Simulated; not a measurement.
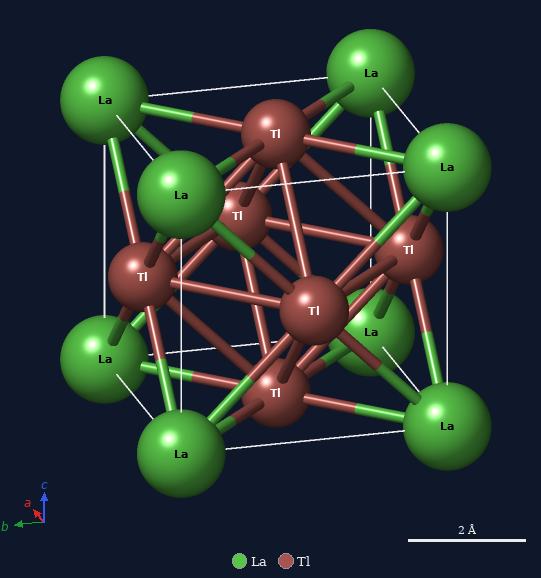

View from a general direction, drawn as a ball-and-stick model. Lines trace the edges of the conventional unit cell.

Counted as bonded: La–Tl up to 3.75 Å, Tl–Tl up to 3.54 Å (cut-off distances).

### Read off the composition.

LaTl₃. The cell holds 1 La, 3 Tl, counting shared atoms by their share.

### To which lattice type does it belong?

Primitive cubic.

### Which space group does it belong to?

Pm-3m (No. 221), with La on 1a and Tl on 3c.

### Name the structure type.

Cu₃Au (L1₂) type.

### How far does the bonding extend?

The bonds build a three-dimensional framework.

Provenance: a structure as deposited in the Crystallography Open Database. The cell was then strained or its atoms displaced on purpose. It went into a calculation with the program.

At this level of theory the cell isn't at rest (compressed, at 5 GPa), so its distances can differ from those at equilibrium, the more so the softer the solid.

The run behind this (4 atoms in its input) needed 20 s (wall time) on one thread of Intel Xeon at 2.7 GHz, with a peak memory of 0.68 GiB. The host was shared with other jobs. The program was a development build.
